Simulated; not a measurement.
# Calculations on ZrGeSe

Part 1: Relaxation

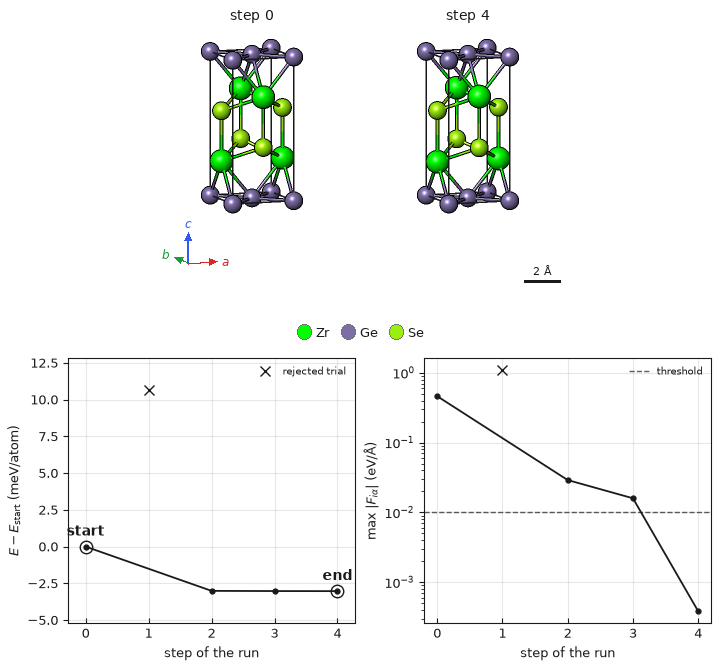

First and last geometry of a relaxation of crystalline ZrGeSe (set up in P4/nmm), with the history of the run. Style: ball-and-stick. Shown: the cell of the calculation, slightly off an axis.

Case: the database's cell, atoms relaxed.

These are results of DFT PBEsol, scalar-relativistic, plane waves, PAW, not measurements. Set-up: plane-wave cutoff 420 eV; k-point mesh 10 × 10 × 6; occupations gaussian; smearing width 0.1 eV; no spin polarisation; atoms relaxed in a fixed cell; force threshold 0.01 eV/Å; at most 40 steps.

> Did the run converge, and what did it change?

It converged. After 3 accepted moves (4 points after the start) the energy has fallen by 3.0 meV per atom. Largest force component: 0.46 eV/Å at the start, 0.00038 eV/Å at the end. The line search rejected the trial step at point 1 of the run, counted from 0. The largest moves, 0.037 Å, are those of Zr atoms. By element the largest moves are Zr 0.037 Å, Se 0.016 Å. Ge stays in place. The lattice vectors keep their values. Near-neighbour distances that change, for instance: Se–Zr 2.884 → 2.937 Å, Ge–Zr 2.878 → 2.849 Å, Se–Zr 2.773 → 2.780 Å. The space group stays P4/nmm (No. 129).

Part 2: Relaxation

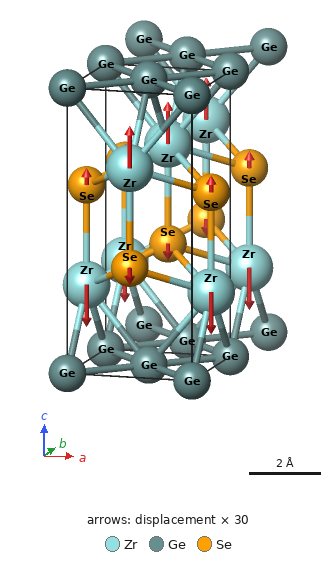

A relaxation of crystalline ZrGeSe (set up in P4/nmm). The starting structure is drawn; red arrows show the displacements (the part carried along by the change of the cell is left out), magnified 30 times.

Style: ball-and-stick. Shown: the cell of the calculation, repeated 1 × 2 × 1 with one cell outlined, slightly off an axis.

Level of theory: DFT PBEsol, scalar-relativistic, plane waves, PAW. Set-up: plane-wave cutoff 420 eV; k-point mesh 10 × 10 × 6; occupations gaussian; smearing width 0.1 eV; no spin polarisation; cell and atoms relaxed; force threshold 0.005 eV/Å; at most 80 steps.

Q: Atoms of which element are displaced furthest, and by how much?

A: Zirconium: up to 0.041 Å, against 0.016 Å for selenium.

Q: Describe the change and its energy.

A: The largest moves relative to the cell, 0.041 Å, are those of Zr atoms. Largest moves by element: Zr 0.041 Å, Se 0.016 Å. Ge stays in place. The drawn cell changes as follows: a = b 3.690 → 3.681 Å (−0.2 %), c 8.240 → 8.267 Å (+0.3 %); the volume changes by −0.2 %. Near-neighbour distances that change, for instance: Se–Zr 2.884 → 2.951 Å, Ge–Zr 2.878 → 2.849 Å, Ge–Ge 2.609 → 2.603 Å. The space group stays P4/nmm (No. 129). After 2 accepted moves (5 points after the start) the energy has fallen by 3.2 meV per atom. The largest force component goes from 0.46 to 0.0028 eV/Å. Pressure: −0.40 GPa at the start and 0.01 GPa at the end. The line search rejected the trial steps at points 1, 3 of the run, counted from 0. The SCF was repeated once at an unchanged geometry on a basis and grid sized afresh for the cell, which shifted the energy by less than 0.05 meV per atom at most. Cost: 3.2 min on 1 thread of Arm Neoverse V2 (shared host), peak memory 0.64 GiB.

Part 3: A change

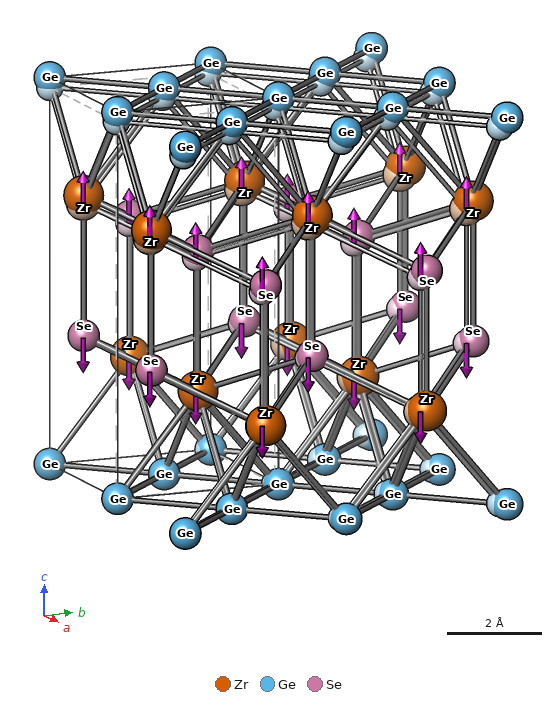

Solid ZrGeSe (set up in P4/nmm), drawn pale, and a changed version of it, drawn solid. The purple arrows show how the atoms are displaced (without the part that the change of the cell carries along), magnified 30 times. Style: ball-and-stick. Shown: the cell of the calculation, repeated 2 × 2 × 1 with one cell outlined, slightly off an axis.

The calculation used an electronic-structure code, DFT PBEsol, scalar-relativistic, plane waves, PAW. Settings: plane-wave cutoff 420 eV; k-point mesh 10 × 10 × 6; occupations gaussian; smearing width 0.1 eV; no spin polarisation.

What was done to the structure, and with what result?

The volume is changed by +6.0 %. The cell's shape and the atoms are relaxed at that volume. It costs 21.7 meV per atom. The pressure goes from 0.0 to −5.8 GPa. The volume changes by +6.0 %, with a = b 3.681 → 3.741 Å (+1.6 %), c 8.267 → 8.483 Å (+2.6 %). The largest moves relative to the cell, 0.026 Å, are those of Se atoms. By element the largest moves are Se 0.026 Å, Zr 0.024 Å. Ge stays in place. Some distances before and after: Se–Zr 2.951 → 3.078 Å, Se–Zr 2.777 → 2.825 Å, Ge–Zr 2.849 → 2.893 Å, Ge–Ge 2.603 → 2.645 Å. The space group stays P4/nmm (No. 129).
